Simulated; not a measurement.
## Run report: TlB17N18 (charge +1), geometry relaxation (part 1 of 4)

The run: geometry relaxation of TlB17N18 (defect cell, 36 atoms in the cell, total charge +1). Method and program: DFT PBE, scalar-relativistic, plane waves, PAW, spin-polarised.

The structure derives from a Materials Project entry. It belongs to a series of runs on one base structure; here: Tl on a B site (c), charge +1, atoms relaxed at the host's cell.

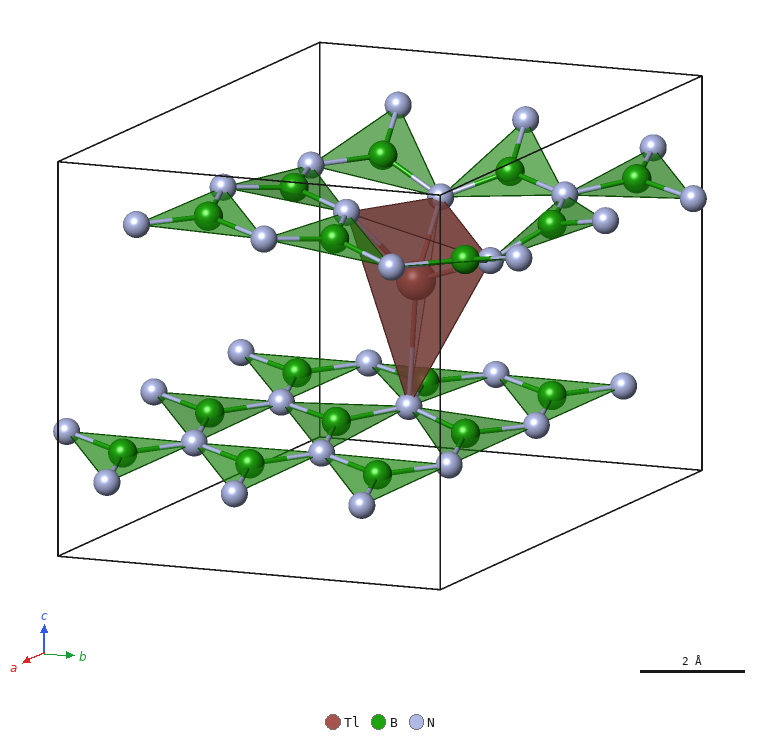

*The starting structure (polyhedral view of the cell of the calculation, seen at an oblique angle; polyhedra are completed across the faces of the cell).*

Input
```yaml
crystal:
  lattice:
    - [3.7682717313, -6.5268380953, 0.0]
    - [-7.5365434625, 0.0, 0.0]
    - [0.0, 0.0, -8.3431560662]
  atoms:
    - { symbol: Tl, position: [0.4449540277, 0.5568994285, 0.5786017929], spin: 0.25 }
    - { symbol: B, position: [0.0913741723, 0.5607022994, 0.7481718021] }
    - { symbol: B, position: [0.7701170551, 0.5661468474, 0.7831073544] }
    - { symbol: B, position: [0.4339296853, 0.2300074768, 0.7830209715] }
    - { symbol: B, position: [0.0899001342, 0.2265078412, 0.7602482163] }
    - { symbol: B, position: [0.7665933474, 0.2334728245, 0.8111063572] }
    - { symbol: B, position: [0.4392748441, 0.9086228871, 0.7485299539] }
    - { symbol: B, position: [0.1014211393, 0.898704509, 0.761192189] }
    - { symbol: B, position: [0.7736708378, 0.910152916, 0.7608189017] }
    - { symbol: B, position: [0.5685440542, 0.4327150207, 0.2478826965] }
    - { symbol: B, position: [0.2307270621, 0.4326368798, 0.2463161534] }
    - { symbol: B, position: [0.9002213303, 0.4337294416, 0.2410044371] }
    - { symbol: B, position: [0.5675286714, 0.1010428625, 0.2410505605] }
    - { symbol: B, position: [0.2335043449, 0.100537982, 0.2417682928] }
    - { symbol: B, position: [0.9001478059, 0.1011193564, 0.2402152235] }
    - { symbol: B, position: [0.568622376, 0.7705300048, 0.2463797664] }
    - { symbol: B, position: [0.2335715288, 0.7676815825, 0.2409250536] }
    - { symbol: B, position: [0.900721842, 0.7677531721, 0.2417921952] }
    - { symbol: "N", position: [0.4559594142, 0.5452982795, 0.261377076] }
    - { symbol: "N", position: [0.1226164278, 0.5452998732, 0.2416337639] }
    - { symbol: "N", position: [0.7893774953, 0.5453212697, 0.2439954424] }
    - { symbol: "N", position: [0.4559358507, 0.2118824038, 0.2440066452] }
    - { symbol: "N", position: [0.1225464741, 0.2119112671, 0.2422508885] }
    - { symbol: "N", position: [0.7892378769, 0.2120176982, 0.2413978406] }
    - { symbol: "N", position: [0.4559598422, 0.8786467524, 0.2417283251] }
    - { symbol: "N", position: [0.1226245576, 0.8786368009, 0.2406181763] }
    - { symbol: "N", position: [0.7893510331, 0.878718281, 0.2423170852] }
    - { symbol: "N", position: [0.5508422815, 0.4474593085, 0.7737956535], spin: 0.25 }
    - { symbol: "N", position: [0.1610857226, 0.426833804, 0.6933336149], spin: 0.25 }
    - { symbol: "N", position: [0.8812829377, 0.4575628391, 0.806914626] }
    - { symbol: "N", position: [0.5424725866, 0.1188407528, 0.8069801048] }
    - { symbol: "N", position: [0.2106784578, 0.1213503879, 0.7627965804] }
    - { symbol: "N", position: [0.8782717748, 0.1220251297, 0.8144120463] }
    - { symbol: "N", position: [0.5771991813, 0.8415198745, 0.6929418898], spin: 0.25 }
    - { symbol: "N", position: [0.2130327899, 0.7870117559, 0.7445704231] }
    - { symbol: "N", position: [0.8788309902, 0.7894229559, 0.7631810134] }
  host:
    lattice:
      - [2.5121811542, 0.0, 0.0]
      - [-1.2560905771, 2.1756126984, 0.0]
      - [0.0, 0.0, 8.3431560662]
    atoms:
      - { symbol: B, position: [0.3333333333, 0.6666666667, 0.25] }
      - { symbol: B, position: [0.6666666667, 0.3333333333, 0.75] }
      - { symbol: "N", position: [0.3333333333, 0.6666666667, 0.75] }
      - { symbol: "N", position: [0.6666666667, 0.3333333333, 0.25] }
total_charge: 1
basis:
  ecutwfc: 420
  xc_grid: 2
kpoints:
  mp_grid: { grid: [2, 2, 2], shift: [0.0, 0.0, 0.0] }
hamiltonian:
  xc: pbe
scf:
  occupations: { method: gaussian, width: 0.01 }
output:
  forces: true
  stress: false
  eigenvalues: true
  populations: true
  charged_corrections:
    defect_position: [0.44444444, 0.55555556, 0.75]
    epsilon: [[5.4678, 0.0, 0.0], [0.0, 5.4678, 0.0], [0.0, 0.0, 2.1413]]
  write_density: true
  write_potential: true
  elf: true
  volumetric_format: npy
magnetization:
  spin_polarized: true
relax:
  adjacent_minimum: "off"
  f_tol: 0.025
  max_steps: 45
```

Launched with:
```bash
dft run input.yaml --threads 4 --pin off --max-ram 10240MiB --backend cpu --events-out ev --progress --plain --runs-dir out
```

What the program printed
```
Engine: dft, aarch64-unknown-linux-gnu
Pseudopotentials: kind: paw
Pseudopotential: Tl, paw, valence charge 13, recommended cutoff 420 eV (normal), Tl.paw
Pseudopotential: B, paw, valence charge 3, recommended cutoff 420 eV (normal), B.paw
Pseudopotential: N, paw, valence charge 5, recommended cutoff 420 eV (normal), N.paw
Functional definition: PBE
  parameter kappa = 0.804
  parameter beta = 0.06672455060314922
  exchange = pbe_x(kappa = kappa, mu = beta*pi^2/3)
  correlation = pbe_c(beta = beta)
Crystal: 36 atoms, lattice volume = 410.398 Å³
Basis set: ecut = 420 eV, 8031 PW (Γ), exchange–correlation on 108×108×120 points (8 copies of the dense FFT grid, shifted against one another)
Bands: 113, of which v1, the nominal top of the filled ones, is band 77 counted from 1 (76 counted from 0)
Symmetry: 1 space group operations
Space group: P1 (ITA 1), of the structure as read, at distance tolerance 7.4e-5 Å
Magnetic group: BNS 1.1 (UNI 1), of the structure as read, at distance tolerance 7.4e-5 Å
k-points: 8
Non-local potential: Tl, projectors of the file, l = 0: 2, l = 1: 2, l = 2: 2, l = 3: 1
Non-local potential: B, projectors of the file, l = 0: 2, l = 1: 2, l = 2: 1
Non-local potential: N, projectors of the file, l = 0: 2, l = 1: 2, l = 2: 1
PAW form: soft (Blöchl's): semilocal exchange-correlation on the pseudo side does not see the compensation charge
PAW one-centre angular grid: Tl, 590 points (default); XC on 64 Gauss nodes
PAW one-centre angular grid: B, 110 points (default); XC on 64 Gauss nodes
PAW one-centre angular grid: N, 110 points (default); XC on 64 Gauss nodes
Initial density: superposition of atomic densities (chi_scale 0.1, normalization cell, long waves kept (reshape's long-wave potential 0.41 eV rms))
Starting moments: Σ|m| = 1 μB on 4 of 36 sites
Initial wavefunctions: pseudopotential atomic-orbital guess
Functional: x = pbe(κ = 0.804, μ = 0.2195149727645171), c = pbe(β = 0.06672455060314922)
SCF iter   1: F=—  HF=-21073.188396 eV  |F-HF|=—  |Δ(HF+E_count)|=         —  Δρ=6.77e-2 (↑6.36e-2 ↓6.77e-2)  dr2=7.57e1  dr2_m=1.03e-1  M=0.026 μB ∫|m|=0.368 μB  β_m=0.30  ethr=3.10e-3  ⟨swp⟩=6.2  Hψ=8254  notcnv=0  defer=187
preconditioner: auto → Resta (q_TF=auto, 2.315 Å⁻¹)  ε∞=2.9  [insulator: Δε(μ)=0.018 eV  Ē_g=16.439 eV  σ=0.010 eV  W_gap=0.80  n_scr=84 (ndim 8)  ℏωp=22.7 eV  f_vac=0.075  D(μ)=6.62/eV (n_scr^D=28)  ε∞_Penn≈2.9]
spin=Collinear: Resta preconditioning applied to the charge; magnetization (m = ρ↑ − ρ↓) channel mixes plain (no charge-response kernel on spin).
SCF iter   2: F=—  HF=-21055.749049 eV  |F-HF|=—  |Δ(HF+E_count)|=    1.74e1  Δρ=3.77e-2 (↑3.58e-2 ↓3.77e-2)  dr2=2.36e1  dr2_m=5.44e-2  M=0.000 μB ∫|m|=0.179 μB  β_m=0.30  ethr=3.10e-3  ⟨swp⟩=3.0  Hψ=3503  notcnv=0  defer=476
SCF iter   3: F=—  HF=-21048.411595 eV  |F-HF|=—  |Δ(HF+E_count)|=    7.34e0  Δρ=1.78e-2 (↑1.78e-2 ↓1.77e-2)  dr2=4.29e0  dr2_m=2.93e-2  M=0.000 μB ∫|m|=0.147 μB  β_m=0.30  ethr=3.10e-3  ⟨swp⟩=3.0  Hψ=2948  notcnv=0  defer=476
SCF iter   4: F=—  HF=-21047.096435 eV  |F-HF|=—  |Δ(HF+E_count)|=    1.32e0  Δρ=7.86e-3 (↑7.86e-3 ↓7.54e-3)  dr2=8.03e-1  dr2_m=1.60e-2  M=0.000 μB ∫|m|=0.119 μB  β_m=0.30  ethr=2.80e-3  ⟨swp⟩=3.4  Hψ=3144  notcnv=0  defer=474
SCF iter   5: F=—  HF=-21046.928073 eV  |F-HF|=—  |Δ(HF+E_count)|=   1.68e-1  Δρ=3.07e-3 (↑3.07e-3 ↓2.87e-3)  dr2=1.09e-1  dr2_m=8.97e-3  M=0.000 μB ∫|m|=0.095 μB  β_m=0.30  ethr=5.25e-4  ⟨swp⟩=4.0  Hψ=2933  notcnv=0  defer=468
SCF iter   6: F=—  HF=-21046.959212 eV  |F-HF|=—  |Δ(HF+E_count)|=   3.11e-2  Δρ=1.67e-3 (↑1.67e-3 ↓1.54e-3)  dr2=2.27e-2  dr2_m=5.08e-3  M=0.000 μB ∫|m|=0.077 μB  β_m=0.30  ethr=7.12e-5  ⟨swp⟩=2.9  Hψ=2416  notcnv=0  defer=468
SCF iter   7: F=—  HF=-21046.975927 eV  |F-HF|=—  |Δ(HF+E_count)|=   1.67e-2  Δρ=1.08e-3 (↑9.76e-4 ↓1.08e-3)  dr2=4.13e-3  dr2_m=2.92e-3  M=0.000 μB ∫|m|=0.062 μB  β_m=0.30  ethr=1.48e-5  ⟨swp⟩=3.4  Hψ=2255  notcnv=0  defer=468
Mixer restart at iter 7: flushing history
spin-set hold released at iteration 7 (site moments contracting): the magnetisation degrees of freedom join the quasi-Newton model from the next iteration; the mixer history was flushed
SCF iter   8: F=—  HF=-21046.978034 eV  |F-HF|=—  |Δ(HF+E_count)|=   2.11e-3  Δρ=8.05e-4 (↑7.48e-4 ↓8.05e-4)  dr2=2.24e-3  dr2_m=1.72e-3  M=0.000 μB ∫|m|=0.050 μB  β_m=0.65  ethr=2.70e-6  ⟨swp⟩=2.4  Hψ=1730  notcnv=0  defer=468
SCF iter   9: F=—  HF=-21046.982001 eV  |F-HF|=—  |Δ(HF+E_count)|=   3.97e-3  Δρ=1.34e-4 (↑1.34e-4 ↓1.32e-4)  dr2=1.67e-4  dr2_m=4.04e-5  M=0.000 μB ∫|m|=0.012 μB  β_m=0.74  ethr=1.46e-6  ⟨swp⟩=2.8  Hψ=2722  notcnv=0  defer=468
SCF iter  10: F=—  HF=-21046.982176 eV  |F-HF|=—  |Δ(HF+E_count)|=   1.75e-4  Δρ=7.41e-5 (↑7.41e-5 ↓6.53e-5)  dr2=8.87e-5  dr2_m=2.86e-6  M=0.000 μB ∫|m|=0.004 μB  β_m=0.66  ethr=1.09e-7  ⟨swp⟩=2.0  Hψ=2736  notcnv=0  defer=468
SCF iter  11: F=—  HF=-21046.982176 eV  |F-HF|=—  |Δ(HF+E_count)|=   2.67e-7  Δρ=2.84e-5 (↑2.84e-5 ↓2.79e-5)  dr2=1.54e-5  dr2_m=6.89e-7  M=0.000 μB ∫|m|=0.002 μB  β_m=0.66  ethr=1.02e-8  ⟨swp⟩=25.2  Hψ=20423  notcnv=0
SCF iter  12: F=—  HF=-21046.982177 eV  |F-HF|=—  |Δ(HF+E_count)|=   1.22e-6  Δρ=1.42e-5 (↑1.31e-5 ↓1.42e-5)  dr2=3.19e-6  dr2_m=1.27e-7  M=0.000 μB ∫|m|=0.001 μB  β_m=0.61  ethr=1.01e-8  ⟨swp⟩=11.8  Hψ=13076  notcnv=0
SCF iter  13: F=-21046.982177 eV  HF=-21046.982177 eV  |F-HF|=2.77e-8  |Δ(HF+E_count)|=   1.67e-7  Δρ=4.16e-6 (↑3.40e-6 ↓4.16e-6)  dr2=1.86e-7  dr2_m=1.95e-8  M=0.000 μB ∫|m|=0.000 μB  ethr=2.09e-9  ⟨swp⟩=9.4  Hψ=11397  notcnv=0
WARN: the starting moments were not kept: the SCF closed with an absolute magnetisation of 2.8e-4 μB, where they sum to 1 μB in size (4 sites). That is at most 0.1 of that sum. Measured as dr2_m measures the in/out step, that magnetisation stands 3.5e-9 eV from none, at or under the dr2_threshold of 1.6e-5 eV: it is no larger than a step whose dr2_m would equal this threshold. The system may hold no moment; this SCF shows only that its start led to no more than that. To try another start: raise the starting moments (crystal.atoms[].spin, magnetization.per_species, magnetization.initial_magnetization, or on a non-collinear deck that types none of these the spinor_matrix: blocks that start its atoms; where the total moment is fixed, keep their sum and leave initial_magnetization as it is; typed ones take the place of any that the run laid by itself, positive ones on a crystal's lanthanoids without a Hubbard term where scf.initial_density.shell_occupations: [] is typed) or, if the notice of its spin-set hold's release reads "site moments contracting" or "site moments show no strong build", lengthen the hold (scf.mixing.spin_hold: { on: { confirm: 4 } }). Each may lead to a state that holds a moment. A second SCF, from the converged charge density, with the starting moments and any scf.initial_density.shell_occupations laid on it anew, would have followed, and was not run: the deck does not ask for one (magnetization.retry_lost_moments is false, the default). To let it run, set magnetization.retry_lost_moments: true and run the deck again, where that key's refused combinations let it; where memory then withholds it, that run's warning says so.
SCF 1 converged in 13 iterations: F = -21046.982177 eV  dr2 = 1.86e-7
  greatest PAW one-centre occupation: 0.969 electrons in one spin orbital (limit 2), on the Tl atom at site 0 (counted from 0), in its partial waves of l = 2
relax step   1: F+E_penalty+E_count = -21046.98217696 eV  Δ(F+E_penalty+E_count) = +0.000e0 eV  max|allowed force component| = 1.158e0 eV/Å  Δτ_max = 0.0000 Å  (13 SCF iters, dr2 threshold 1.56e-5 eV, accepted)
Initial density: handed on by an earlier stage of this run
Starting moments: Σ|m| = 1 μB on 4 of 36 sites; this step starts from the density that it was given
Initial wavefunctions: those handed on with the density
iter 1 solved again at ethr=1.60e-3 eV; its pass at ethr=3.10e-3 eV (dr2=2.45e0 eV) is discarded
SCF iter   1: F=—  HF=-21047.851048 eV  |F-HF|=—  |Δ(HF+E_count)|=         —  Δρ=1.21e-2 (↑1.14e-2 ↓1.21e-2)  dr2=2.49e0  dr2_m=3.59e-3  M=0.000 μB ∫|m|=0.028 μB  β_m=0.30  ethr=1.60e-3  ⟨swp⟩=1.0  Hψ=6748  notcnv=0  defer=470
preconditioner: auto → Resta (q_TF=auto, 2.315 Å⁻¹)  ε∞=3.3  [insulator: Δε(μ)=0.178 eV  Ē_g=15.086 eV  σ=0.010 eV  W_gap=1.00  n_scr=84 (ndim 8)  ℏωp=22.7 eV  f_vac=0.210  D(μ)=0.00/eV (n_scr^D=0)  ε∞_Penn≈3.3]
spin=Collinear: Resta preconditioning applied to the charge; magnetization (m = ρ↑ − ρ↓) channel mixes plain (no charge-response kernel on spin).
SCF iter   2: F=—  HF=-21047.382361 eV  |F-HF|=—  |Δ(HF+E_count)|=   4.69e-1  Δρ=7.91e-3 (↑7.43e-3 ↓7.91e-3)  dr2=8.81e-1  dr2_m=1.96e-3  M=0.000 μB ∫|m|=0.021 μB  β_m=0.53  ethr=1.60e-3  ⟨swp⟩=2.1  Hψ=1400  notcnv=0  defer=470
SCF iter   3: F=—  HF=-21047.167239 eV  |F-HF|=—  |Δ(HF+E_count)|=   2.15e-1  Δρ=1.51e-3 (↑1.51e-3 ↓1.48e-3)  dr2=3.50e-2  dr2_m=1.51e-4  M=0.000 μB ∫|m|=0.007 μB  β_m=0.60  ethr=5.76e-4  ⟨swp⟩=3.2  Hψ=2409  notcnv=0  defer=484
SCF iter   4: F=—  HF=-21047.164572 eV  |F-HF|=—  |Δ(HF+E_count)|=   2.67e-3  Δρ=8.04e-4 (↑8.04e-4 ↓8.03e-4)  dr2=1.30e-2  dr2_m=3.89e-5  M=0.000 μB ∫|m|=0.004 μB  β_m=0.67  ethr=2.29e-5  ⟨swp⟩=2.2  Hψ=2894  notcnv=0  defer=494
SCF iter   5: F=—  HF=-21047.163710 eV  |F-HF|=—  |Δ(HF+E_count)|=   8.62e-4  Δρ=3.12e-4 (↑3.12e-4 ↓3.09e-4)  dr2=2.10e-3  dr2_m=5.90e-7  M=0.000 μB ∫|m|=0.001 μB  β_m=0.60  ethr=8.47e-6  ⟨swp⟩=3.1  Hψ=2645  notcnv=0  defer=490
SCF iter   6: F=—  HF=-21047.163438 eV  |F-HF|=—  |Δ(HF+E_count)|=   2.71e-4  Δρ=1.14e-4 (↑1.13e-4 ↓1.14e-4)  dr2=3.33e-4  dr2_m=1.89e-7  M=0.000 μB ∫|m|=0.001 μB  β_m=0.77  ethr=1.37e-6  ⟨swp⟩=2.0  Hψ=2700  notcnv=0  defer=490
SCF iter   7: F=-21047.163461 eV  HF=-21047.163501 eV  |F-HF|=4.03e-5  |Δ(HF+E_count)|=   6.31e-5  Δρ=6.38e-5 (↑6.38e-5 ↓6.29e-5)  dr2=8.30e-5  dr2_m=2.28e-8  M=0.000 μB ∫|m|=0.000 μB  ethr=5.48e-8  ⟨swp⟩=21.1  Hψ=18742  notcnv=0
the starting moments were not kept: the SCF closed with an absolute magnetisation of 1.7e-4 μB, where they sum to 1 μB in size (4 sites). That is at most 0.1 of that sum. Measured as dr2_m measures the in/out step, that magnetisation stands 2.6e-9 eV from none, at or under the dr2_threshold of 8.4e-5 eV: it is no larger than a step whose dr2_m would equal this threshold.
SCF 2 converged in 7 iterations: F = -21047.163461 eV  dr2 = 8.30e-5
  greatest PAW one-centre occupation: 0.968 electrons in one spin orbital (limit 2), on the Tl atom at site 0 (counted from 0), in its partial waves of l = 2
relax step   2: F+E_penalty+E_count = -21047.16346122 eV  Δ(F+E_penalty+E_count) = -1.813e-1 eV  max|allowed force component| = 7.020e-1 eV/Å  Δτ_max = 0.1640 Å  (7 SCF iters, dr2 threshold 8.38e-5 eV, accepted)
[... from here on the SCF iterations and repeated set-up lines of each step are left out, up to the last step ...]
SCF 3 converged in 7 iterations: F = -21047.282244 eV  dr2 = 2.24e-5
relax step   3: F+E_penalty+E_count = -21047.28224387 eV  Δ(F+E_penalty+E_count) = -1.188e-1 eV  max|allowed force component| = 2.482e-1 eV/Å  Δτ_max = 0.1371 Å  (7 SCF iters, dr2 threshold 3.08e-5 eV, accepted)
SCF 4 converged in 9 iterations: F = -21047.312441 eV  dr2 = 3.01e-7
relax step   4: F+E_penalty+E_count = -21047.31244101 eV  Δ(F+E_penalty+E_count) = -3.020e-2 eV  max|allowed force component| = 3.438e-1 eV/Å  Δτ_max = 0.2000 Å  (9 SCF iters, dr2 threshold 7.70e-6 eV, accepted)
SCF 5 converged in 8 iterations: F = -21047.343717 eV  dr2 = 8.48e-7
relax step   5: F+E_penalty+E_count = -21047.34371707 eV  Δ(F+E_penalty+E_count) = -3.128e-2 eV  max|allowed force component| = 4.924e-2 eV/Å  Δτ_max = 0.0669 Å  (8 SCF iters, dr2 threshold 1.48e-5 eV, accepted)
SCF 6 converged in 10 iterations: F = -21047.349019 eV  dr2 = 5.03e-9
```

The PBE relaxation behind this (36 atoms in its input) took 2.6 min of wall time on 4 threads of Arm Neoverse V2, with a peak memory of 1.7 GiB. The machine was shared with other jobs. The program was a development build.
